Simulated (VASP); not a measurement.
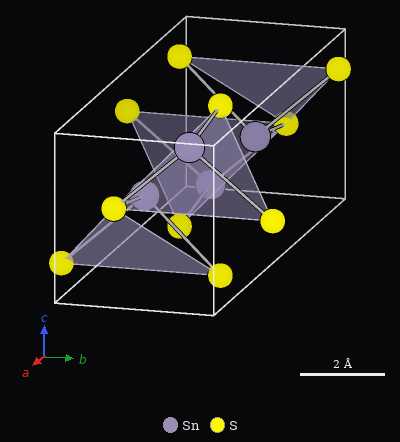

Figure 1. The structure (polyhedral view of the cell of the calculation, seen slightly off an axis; polyhedra are completed across the faces of the cell). An atom can appear more than once, as a periodic image.

# Run report: SnS, optical-spectrum calculation (part 1 of 4)

- system: SnS (8 atoms in the cell)
- method: Kohn-Sham DFT of a periodic cell, PBE, VASP PAW PBE potentials, recommended, no spin polarisation (VASP 6.6.1)

The structure derives from an entry of the Crystallography Open Database.

INCAR
```
SYSTEM = SnS
PREC = Accurate
ENCUT = 520
EDIFF = 1E-6
ISMEAR = 0
SIGMA = 0.03
LREAL = .False.
LASPH = .True.
NELM = 80
ALGO = Fast
ISIF = 2
LWAVE = .False.
LCHARG = .False.
GGA = PE
LOPTICS = .True.
NBANDS = 72
NEDOS = 1000
CSHIFT = 0.05
KPAR = 2
```

KPOINTS
```
Automatic mesh
0
Gamma
  4 8 6
  0 0 0
```

POSCAR
```
SnS                                     
1.0
   11.1022354472      0.0000000000      0.0000000000
    0.0000000000      3.9856078082     -0.0000000000
    0.0000000000      0.0000000000      4.2298583235
  Sn              S             
     4     4
Direct
     0.1185163126585520    0.2500000000000000    0.1099910988655009
     0.3814836873414479    0.7500000000000000    0.6099910988655010
     0.6185163126585520    0.2500000000000000    0.3900089011344991
     0.8814836873414480    0.7500000000000000    0.8900089011344990
     0.8532534970086473    0.2500000000000000    0.4743740982827416
     0.6467465029913527    0.7500000000000000    0.9743740982827416
     0.3532534970086472    0.2500000000000000    0.0256259017172584
     0.1467465029913527    0.7500000000000000    0.5256259017172584
```

Command:
```bash
cat potpaw_PBE.64/Sn_d/POTCAR potpaw_PBE.64/S/POTCAR > POTCAR
mpirun -np 2 vasp_std > vasp.out
```

OSZICAR
```
N       E                     dE             d eps       ncg     rms          rms(c)
DAV:   1     0.932688342056E+03    0.93269E+03   -0.33290E+04 10216   0.151E+03
DAV:   2     0.150015666013E+03   -0.78267E+03   -0.71366E+03  8648   0.510E+02
DAV:   3    -0.237042863754E+02   -0.17372E+03   -0.16612E+03  9720   0.166E+02
DAV:   4    -0.362174637682E+02   -0.12513E+02   -0.12388E+02 10384   0.472E+01
DAV:   5    -0.365727101526E+02   -0.35525E+00   -0.35500E+00 10416   0.872E+00    0.122E+01
RMM:   6    -0.353367749036E+02    0.12359E+01   -0.13159E+00 11455   0.323E+00    0.789E+00
RMM:   7    -0.353269260407E+02    0.98489E-02   -0.47922E-01 11434   0.197E+00    0.291E+00
RMM:   8    -0.353162913197E+02    0.10635E-01   -0.71146E-02 12917   0.111E+00    0.461E-01
RMM:   9    -0.353158206909E+02    0.47063E-03   -0.14243E-02 13564   0.474E-01    0.221E-01
RMM:  10    -0.353162127497E+02   -0.39206E-03   -0.34651E-03 13006   0.236E-01    0.720E-02
RMM:  11    -0.353161488050E+02    0.63945E-04   -0.11634E-03 14130   0.124E-01    0.104E-01
RMM:  12    -0.353161894434E+02   -0.40638E-04   -0.27688E-04 14881   0.518E-02    0.495E-02
RMM:  13    -0.353161875653E+02    0.18782E-05   -0.35888E-05 12796   0.200E-02    0.184E-02
RMM:  14    -0.353161878910E+02   -0.32576E-06   -0.77604E-06 12133   0.101E-02
   1 F= -.35316188E+02 E0= -.35316188E+02  d E =-.470766E-11
 imaginary and real dielectric function
```

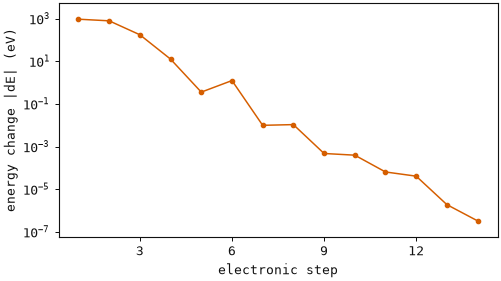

Figure 2. Convergence of the self-consistent field: energy change |dE| against the electronic step. It takes 14 electronic steps. The density is held fixed in the first few steps, and dE rises again when its update begins.

Parts of OUTCAR
```
SYSTEM = SnS
   PREC = Accurate
   ENCUT = 520
   EDIFF = 1E-6
   ISMEAR = 0
   LREAL = .False.
   LASPH = .True.
   NELM = 80
   ISIF = 2
   GGA = PE

 ion  position               nearest neighbor table
   1  0.119  0.250  0.110-   7 2.63   8 2.68   8 2.68   8 3.19   8 3.19   4 3.43   4 3.43
   2  0.381  0.750  0.610-   8 2.63   7 2.68   7 2.68   7 3.19   7 3.19   3 3.43   3 3.43
   3  0.619  0.250  0.390-   5 2.63   6 2.68   6 2.68   6 3.19   6 3.19   2 3.43   2 3.43
   4  0.881  0.750  0.890-   6 2.63   5 2.68   5 2.68   5 3.19   5 3.19   1 3.43   1 3.43
   5  0.853  0.250  0.474-   3 2.63   4 2.68   4 2.68   4 3.19   4 3.19
   6  0.647  0.750  0.974-   4 2.63   3 2.68   3 2.68   3 3.19   3 3.19
   7  0.353  0.250  0.026-   1 2.63   2 2.68   2 2.68   2 3.19   2 3.19
   8  0.147  0.750  0.526-   2 2.63   1 2.68   1 2.68   1 3.19   1 3.19

  LATTYP: Found a simple orthorhombic cell.
 ALAT       =     3.9856078082
 B/A-ratio  =     1.0612831285
 C/A-ratio  =     2.7855815177

  Lattice vectors:

 A1 = (   0.0000000000,   3.9856078082,   0.0000000000)
 A2 = (   0.0000000000,   0.0000000000,   4.2298583235)
 A3 = (  11.1022354472,   0.0000000000,   0.0000000000)

Analysis of symmetry for initial positions (statically):
=====================================================================
 Subroutine PRICEL returns:
 Original cell was already a primitive cell.

 Routine SETGRP: Setting up the symmetry group for a
 simple orthorhombic supercell.

 Subroutine GETGRP returns: Found  8 space group operations
 (whereof  2 operations were pure point group operations)
 out of a pool of  8 trial point group operations.

The static configuration has the point symmetry S_2 .
 The point group associated with its full space group is D_2h.

Analysis of symmetry for dynamics (positions and initial velocities):
=====================================================================
 Subroutine PRICEL returns:
 Original cell was already a primitive cell.

 Routine SETGRP: Setting up the symmetry group for a
 simple orthorhombic supercell.

 Subroutine GETGRP returns: Found  8 space group operations
 (whereof  2 operations were pure point group operations)
 out of a pool of  8 trial point group operations.

The dynamic configuration has the point symmetry S_2 .
 The point group associated with its full space group is D_2h.

 Subroutine INISYM returns: Found  8 space group operations
 (whereof  2 operations are pure point group operations),
 and found     1 'primitive' translations

----------------------------------------------------------------------------------------

                                     Primitive cell

  volume of cell :     187.1677

  direct lattice vectors                    reciprocal lattice vectors
    11.102235447  0.000000000  0.000000000     0.090071950  0.000000000  0.000000000
     0.000000000  3.985607808  0.000000000     0.000000000  0.250902760  0.000000000
     0.000000000  0.000000000  4.229858324     0.000000000  0.000000000  0.236414538

  length of vectors
    11.102235447  3.985607808  4.229858324     0.090071950  0.250902760  0.236414538

  position of ions in fractional coordinates (direct lattice)
     0.118516313  0.250000000  0.109991099
     0.381483687  0.750000000  0.609991099
     0.618516313  0.250000000  0.390008901
     0.881483687  0.750000000  0.890008901
     0.853253497  0.250000000  0.474374098
     0.646746503  0.750000000  0.974374098
     0.353253497  0.250000000  0.025625902
     0.146746503  0.750000000  0.525625902

  ion indices of the primitive-cell ions
   primitive index   ion index
                 1           1
                 2           2
                 3           3
                 4           4
                 5           5
                 6           6
                 7           7
                 8           8

----------------------------------------------------------------------------------------

 KPOINTS: Automatic mesh

Automatic generation of k-mesh.
 Grid dimensions read from file:
 generate k-points for:    4    8    6

 Generating k-lattice:

  Cartesian coordinates                     Fractional coordinates (reciprocal lattice)
     0.022517988  0.000000000  0.000000000     0.250000000  0.000000000  0.000000000
     0.000000000  0.031362845  0.000000000     0.000000000  0.125000000  0.000000000
     0.000000000  0.000000000  0.039402423     0.000000000  0.000000000  0.166666667

  Length of vectors
     0.022517988  0.031362845  0.039402423

  Shift w.r.t. Gamma in fractional coordinates (k-lattice)
     0.000000000  0.000000000  0.000000000

 Subroutine IBZKPT returns following result:
 ===========================================

 Found     60 irreducible k-points:

 Following reciprocal coordinates:
            Coordinates               Weight
  0.000000  0.000000  0.000000      1.000000
  0.250000  0.000000  0.000000      2.000000
  0.500000  0.000000  0.000000      1.000000
  0.000000  0.125000  0.000000      2.000000
  0.250000  0.125000  0.000000      4.000000
  0.500000  0.125000  0.000000      2.000000
  0.000000  0.250000  0.000000      2.000000
  0.250000  0.250000  0.000000      4.000000
  0.500000  0.250000  0.000000      2.000000
  0.000000  0.375000  0.000000      2.000000
  0.250000  0.375000  0.000000      4.000000
  0.500000  0.375000  0.000000      2.000000
  0.000000  0.500000  0.000000      1.000000
  0.250000  0.500000  0.000000      2.000000
  0.500000  0.500000  0.000000      1.000000
  0.000000  0.000000  0.166667      2.000000
  0.250000  0.000000  0.166667      4.000000
  0.500000  0.000000  0.166667      2.000000
  0.000000  0.125000  0.166667      4.000000
  0.250000  0.125000  0.166667      8.000000
  0.500000  0.125000  0.166667      4.000000
  0.000000  0.250000  0.166667      4.000000
  0.250000  0.250000  0.166667      8.000000
  0.500000  0.250000  0.166667      4.000000
 [... further k-points ...]
   k-points           NKPTS =     60   k-points in BZ     NKDIM =     60   number of bands    NBANDS=     72
   number of dos      NEDOS =   1000   number of ions     NIONS =      8
   total plane-waves  NPLWV =  80640
   dimension x,y,z NGX =    84 NGY =   30 NGZ =   32
   dimension x,y,z NGXF=   168 NGYF=   60 NGZF=   64
   ions per type =               4   4
   NGX,Y,Z   is equivalent  to a cutoff of  12.58, 12.51, 12.58 a.u.
   NGXF,Y,Z  is equivalent  to a cutoff of  25.16, 25.03, 25.15 a.u.
 SYSTEM =  SnS
   PREC   = accura    normal or accurate (medium, high low for compatibility)
   ISTART =      0    job   : 0-new  1-cont  2-samecut
   ICHARG =      2    charge: 1-file 2-atom 10-const
   ISPIN  =      1    spin polarized calculation?
   LNONCOLLINEAR =      F non collinear calculations
   LSORBIT =      F    spin-orbit coupling
   LASPH  =      T    aspherical Exc in radial PAW
   ENCUT  =  520.0 eV  38.22 Ry    6.18 a.u.  20.64  7.41  7.86*2*pi/ulx,y,z
   NELM   =     80;   NELMIN=  2; NELMDL= -5     # of ELM steps
   EDIFF  = 0.1E-05   stopping-criterion for ELM
   LREAL  =      F    real-space projection
   EDIFFG = 0.1E-04   stopping-criterion for IOM
   NSW    =      0    number of steps for IOM
   IBRION =     -1    ionic relax: 0-MD 1-quasi-New 2-CG
   NFREE  =      0    steps in history (QN), initial steepest desc. (CG)
   ISIF   =      2    stress and relaxation
   ISYM   =      2    0-nonsym 1-usesym 2-fastsym
   POTIM  = 0.5000    time-step for ionic-motion
   TEBEG  =    0.0;   TEEND  =   0.0 temperature during run
   PSTRESS=    0.0 pullay stress
   NELECT =      80.0000    total number of electrons
   NUPDOWN=      -1.0000    fix difference up-down
   EMIN   =  10.00;   EMAX   =-10.00  energy-range for DOS
   EFERMI =   0.00;   METHOD = LEGACY
   ISMEAR =     0;   SIGMA  =   0.03  broadening in eV -4-tet -1-fermi 0-gaus
   EFERMI_NEDOS =   21; number of points for ismear=-14 and -15
   IALGO  =     68    algorithm
   IMIX   =      4    mixing-type and parameters
     AMIX     =   0.40;   BMIX     =  1.00
     AMIX_MAG =   1.60;   BMIX_MAG =  1.00
  volume/ion in A,a.u.               =      23.40       157.88
  Fermi-wavevector in a.u.,A,eV,Ry     =   1.233184  2.330380 20.690962  1.520743
  Thomas-Fermi vector in A             =   2.367924
   LORBIT       =      0    0 simple, 1 ext, 2 COOP (PROOUT), +10 PAW based schemes
   GGA     = PE    functional components
   LHFCALC =     F    Hartree Fock is set to
   AEXX    =    0.0000 exact exchange contribution
   IVDW    =     0    specifies the selected vdW correction
   LEPSILON=     F    determine dielectric tensor
   LRPA    =     F    only Hartree local field effects (RPA)
 non-spin polarized calculation
 RMM-DIIS sequential band-by-band and
 Gauss-broadening in eV      SIGMA  =   0.03
  energy-cutoff  :      520.00
  volume of cell :      187.17
 maximum number of plane-waves:      5084
 NGX is ok and might be reduce to    84
   NGX = 41   NGY = 15   NGZ = 15

 number of electron      80.0000029 magnetization

 Free energy of the ion-electron system (eV)
  ---------------------------------------------------
  ext. energy  EPLUGINS =         0.00000000
  ---------------------------------------------------
  free energy    TOTEN  =       -35.31618789 eV

  energy without entropy =      -35.31618789  energy(sigma->0) =      -35.31618789

 E-fermi :   6.7668     XC(G=0): -10.0231     alpha+bet :-12.0981

 val. band max:        6.6415579137   @ k =   0.5000   0.0000   0.5000
 cond. band min:       7.4141421419   @ k =   0.0000   0.0000   0.0000
 fundamental gap:      0.7725842283
 Fermi energy:         6.7668366680

 k-point     1 :       0.0000    0.0000    0.0000
  band No.  band energies     occupation
      1     -14.7127      2.00000
      2     -14.6936      2.00000
      3     -14.6903      2.00000
      4     -14.6846      2.00000
      5     -14.6784      2.00000
      6     -14.6730      2.00000
      7     -14.6718      2.00000
      8     -14.6710      2.00000
      9     -14.6707      2.00000
     10     -14.6694      2.00000
     11     -14.6641      2.00000
     12     -14.6578      2.00000
     13     -14.6516      2.00000
     14     -14.6430      2.00000
     15     -14.6249      2.00000
     16     -14.6209      2.00000
     17     -14.6103      2.00000
     18     -14.6080      2.00000
     19     -14.5964      2.00000
     20     -14.5828      2.00000
     21      -7.3873      2.00000
     22      -7.0103      2.00000
     23      -6.1236      2.00000
     24      -5.5359      2.00000
     25      -0.6326      2.00000
     26       0.5736      2.00000
     27       0.8939      2.00000
     28       1.8836      2.00000
     29       1.8986      2.00000
     30       2.9198      2.00000
     31       2.9574      2.00000
     32       3.0019      2.00000
     33       3.3733      2.00000
     34       3.4691      2.00000
     35       4.0315      2.00000
     36       4.4114      2.00000
     37       4.6238      2.00000
     38       5.3319      2.00000
     39       5.8103      2.00000
     40       5.9493      2.00000
     41       7.4141      0.00000
     42       9.6917      0.00000
     43       9.7282      0.00000
     44       9.8008      0.00000
     45      10.1172      0.00000
     46      10.3880      0.00000
     47      11.0329      0.00000
     48      11.5472      0.00000
     49      11.7563      0.00000
     50      11.8727      0.00000
     51      12.3399      0.00000
     52      13.0383      0.00000
```

Timing: the VASP run behind this (8 atoms in its input) took 2.8 min (wall time) on 2 MPI ranks of Intel Xeon 6975P-C (Granite Rapids). The host was shared with other jobs.
